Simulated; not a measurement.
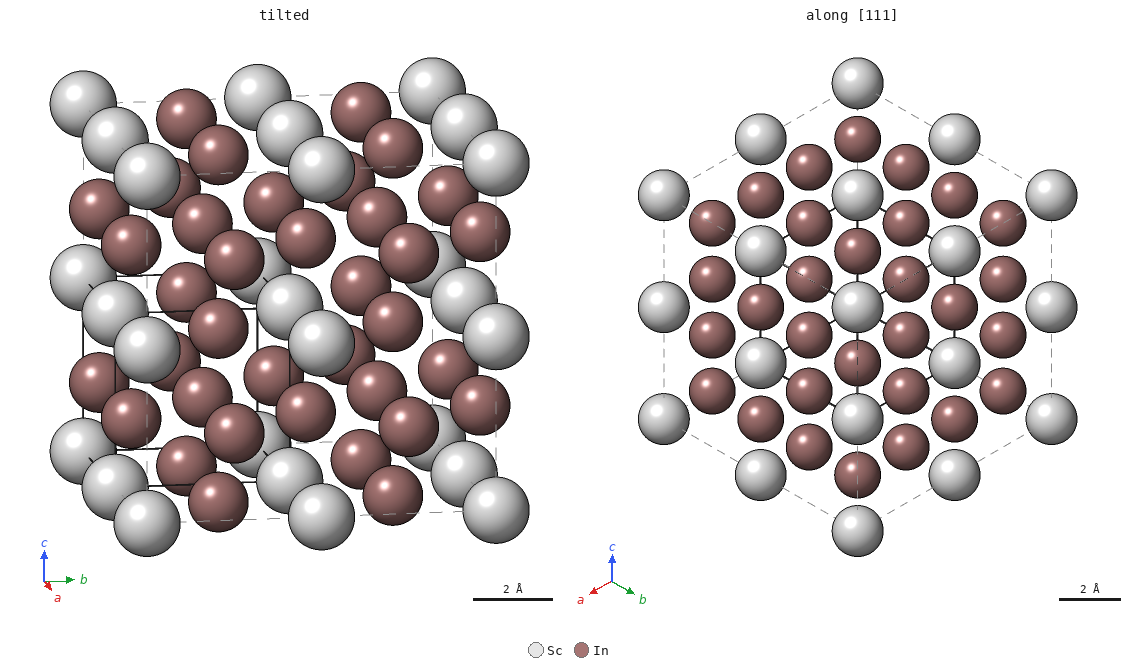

A spheres-only rendering, viewed slightly off an axis and along [111]. The solid frame is a single conventional unit cell within a 2×2×2 block. Cell: a = 4.537 Å, b = 4.537 Å, c = 4.537 Å, α = 90.00°, β = 90.00°, γ = 90.00°.

Summary of the structure:

- Formula: ScIn3.
- The symmetry is that of Pm-3m (No. 221), on a primitive cubic lattice.
- It adopts the structure known as Cu₃Au (L1₂) type.
- With Z = 1, the cell contains 1 Sc, 3 In.
- Each Sc has twelve In in a cuboctahedral arrangement at about 3.2 Å. Each In atom has eight In and four Sc in a cuboctahedral arrangement (about 3.2 Å to In, 3.2 Å to Sc) around it.

The starting point was a structure as deposited in the Crystallography Open Database. Earlier steps of the study may have refined or changed the cell and positions. An electronic-structure calculation with the program was run on it.

The PBE single point behind this (8 atoms in its input) took 17 s of wall time on one thread of Intel Xeon at 2.7 GHz, with a peak memory of 0.59 GiB. The host was shared, and the program was a development build.
